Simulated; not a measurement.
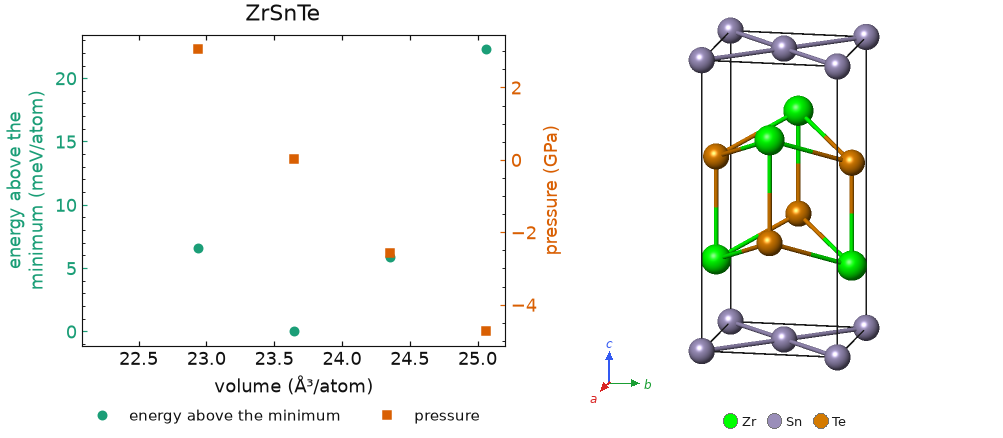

The figure shows the energy above the minimum and pressure against volume for ZrSnTe, space group P4/nmm (No. 129). The conventional cell is drawn beside the plot.

Cell as given: a = 4.042 Å, b = 4.042 Å, c = 8.684 Å, α = 90.00°, β = 90.00°, γ = 90.00°; 6 atoms.

Calculation: third-order Birch-Murnaghan fit to density functional energies at scaled volumes of the given relaxed cell, shape and atoms relaxed at each volume; energies count from the fitted minimum; plane waves with PAW datasets, Γ-centred k mesh. Level: PBEsol, no spin polarisation.

- wave cutoff: 420 eV
- k mesh: 10×10×4
- occupations: Gaussian
- smearing width: 0.1 eV

The point at volume 22.226 Å³/atom is left out of the plot. What does the calculation give there?

```
volume (Å³/atom)  energy above the minimum (meV/atom)  pressure (GPa)
          22.226                                 27.8            6.66
```

Timing: 5 of the runs behind this (inputs of 6 atoms) needed 17 to 37 s of wall time each (median 30 s), on 2 threads of Intel Xeon 6975P-C (Granite Rapids). The hosts were shared with other jobs. The program was a development build.
